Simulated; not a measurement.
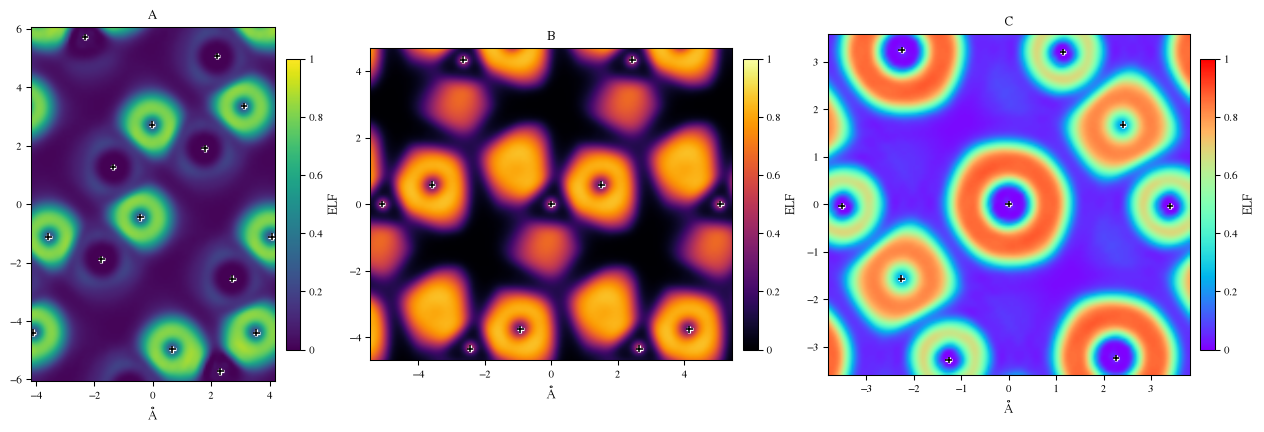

The ELF of 3 systems, each on a plane through atoms (crosses mark nuclei in the plane).

These are results of DFT PBEsol, scalar-relativistic, plane waves, PAW, not measurements.

System 1: SiO2, the (111) plane of the calculation cell. Space group I-42d; a structure from a database of computed crystals, not necessarily the ambient phase.

```cif
data_structure
_symmetry_space_group_name_H-M 'P 1'
_symmetry_Int_Tables_number 1
_cell_length_a 7.0453
_cell_length_b 7.0453
_cell_length_c 7.3354
_cell_angle_alpha 90.000
_cell_angle_beta 90.000
_cell_angle_gamma 90.000
_cell_volume 364.10
loop_
_atom_site_label
_atom_site_type_symbol
_atom_site_fract_x
_atom_site_fract_y
_atom_site_fract_z
_atom_site_occupancy
Si1 Si 0.50000 0.00000 0.50000 1
Si2 Si 0.50000 0.50000 0.00000 1
Si3 Si 0.00000 0.50000 0.50000 1
Si4 Si 0.00000 0.00000 0.00000 1
Si5 Si 0.25000 0.25000 0.25000 1
Si6 Si 0.25000 0.75000 0.75000 1
Si7 Si 0.75000 0.75000 0.25000 1
Si8 Si 0.75000 0.25000 0.75000 1
O1 O 0.32679 0.07679 0.37500 1
O2 O 0.32679 0.57679 0.87500 1
O3 O 0.82679 0.57679 0.37500 1
O4 O 0.82679 0.07679 0.87500 1
O5 O 0.07679 0.17321 0.12500 1
O6 O 0.07679 0.67321 0.62500 1
O7 O 0.57679 0.67321 0.12500 1
O8 O 0.57679 0.17321 0.62500 1
O9 O 0.42321 0.32679 0.12500 1
O10 O 0.42321 0.82679 0.62500 1
O11 O 0.92321 0.82679 0.12500 1
O12 O 0.92321 0.32679 0.62500 1
O13 O 0.17321 0.42321 0.37500 1
O14 O 0.17321 0.92321 0.87500 1
O15 O 0.67321 0.92321 0.37500 1
O16 O 0.67321 0.42321 0.87500 1
```

System 2: BaTiO3, the (001) plane of the calculation cell. Space group Amm2; a structure from a database of computed crystals, not necessarily the ambient phase; computed without spin polarisation.

```
Ba Ti O
1.0
     3.94992    0.00000   -5.67731
    -3.94992    0.00000   -5.67731
     0.00000    8.48535   -2.83866
Ba Ti O
6 6 18
Cartesian
  0.0000 5.6569 -5.6567
  0.0000 2.8284 -2.8180
  0.0000 0.0000 -11.3340
  0.0000 5.6569 -11.3340
  0.0000 2.8284 -8.4953
  0.0000 0.0000 -5.6566
  1.9750 5.6569 -8.4224
  1.9750 2.8284 -5.5838
  -1.9750 0.0000 -8.4224
  -1.9750 5.6569 -8.4224
  -1.9750 2.8284 -5.5838
  1.9750 0.0000 -8.4224
  1.9750 7.0462 -7.1767
  1.9750 4.2176 -4.3381
  -1.9750 1.3892 -7.1767
  -1.9750 7.0462 -7.1767
  -1.9750 4.2176 -4.3381
  1.9750 1.3892 -7.1767
  1.9750 4.2677 -7.1767
  1.9750 1.4392 -4.3381
  -1.9750 7.0961 -10.0153
  -1.9750 4.2677 -7.1767
  -1.9750 1.4392 -4.3381
  1.9750 7.0961 -10.0153
  0.0000 5.6569 -8.5842
  0.0000 2.8284 -5.7455
  0.0000 0.0000 -2.9069
  0.0000 5.6569 -2.9069
  0.0000 2.8284 -11.4228
  0.0000 0.0000 -8.5842
```

System 3: AlZn17O18 (cell charge +1, with a compensating background) (cell with a defect), the (011̄) plane of the calculation cell. 

```
Al Zn O
1.0
     0.00000    5.59542    5.21394
    -4.84578   -2.79771    5.21394
     4.84578   -2.79771    5.21394
Al Zn O
1 17 18
Direct
  0.27785 0.61118 0.61118
  0.61307 0.61079 0.27791
  0.27745 0.27791 0.94640
  0.27745 0.94640 0.27791
  0.61307 0.27791 0.61079
  0.94458 0.61079 0.94640
  0.94431 0.27765 0.27765
  0.61282 0.94616 0.94616
  0.94458 0.94640 0.61079
  0.22160 0.55493 0.22295
  0.55528 0.55449 0.88861
  0.22160 0.22295 0.55493
  0.22116 0.88861 0.88861
  0.55619 0.22252 0.22252
  0.88962 0.55493 0.55493
  0.88919 0.22252 0.88952
  0.55528 0.88861 0.55449
  0.88919 0.88952 0.22252
  0.39335 0.72668 0.72668
  0.73793 0.73712 0.40564
  0.40379 0.40564 0.07127
  0.40379 0.07127 0.40564
  0.73793 0.40564 0.73712
  0.07231 0.73712 0.07127
  0.07127 0.40460 0.40460
  0.73806 0.07139 0.07139
  0.07231 0.07127 0.73712
  0.34339 0.67673 0.37042
  0.68052 0.68206 0.01386
  0.34339 0.37042 0.67673
  0.34872 0.01386 0.01386
  0.68126 0.34931 0.34931
  0.03709 0.67673 0.67673
  0.01597 0.34931 0.01459
  0.68052 0.01386 0.68206
  0.01597 0.01459 0.34931
```

Match each panel to its system.

Panel A is system 3, AlZn17O18: the plane holds Al, Zn and O. Al–O (1.81 Å): the ELF peaks at about 0.90 between the atoms; a shared but strongly polarised pair. Panel B is system 1, SiO2: the plane holds Si and O. Si–O (1.62 Å): the ELF peaks at about 0.85 between the atoms, as expected for a polar covalent bond. Panel C is system 2, BaTiO3: the plane holds Ba, Ti and O. Ba–O (2.75 Å): the ELF is about 0.15 at the midpoint (a largely ionic contact).

Wall time of the runs: PBEsol single point (2 runs, 24 to 30 atoms), 1 to 5.8 s each; PBEsol relaxation (36 atoms), 17 s. They ran on 8 threads of Arm Neoverse V1 or Arm Neoverse V2. Launch command: `dft run input.yaml --threads 8 --pin off --max-ram 16384MiB --backend cpu --events-out ev --progress --plain --runs-dir out`. The times give a sense of scale, and aren't a controlled comparison. The hosts were shared, so the times are rough. The program was a development build.
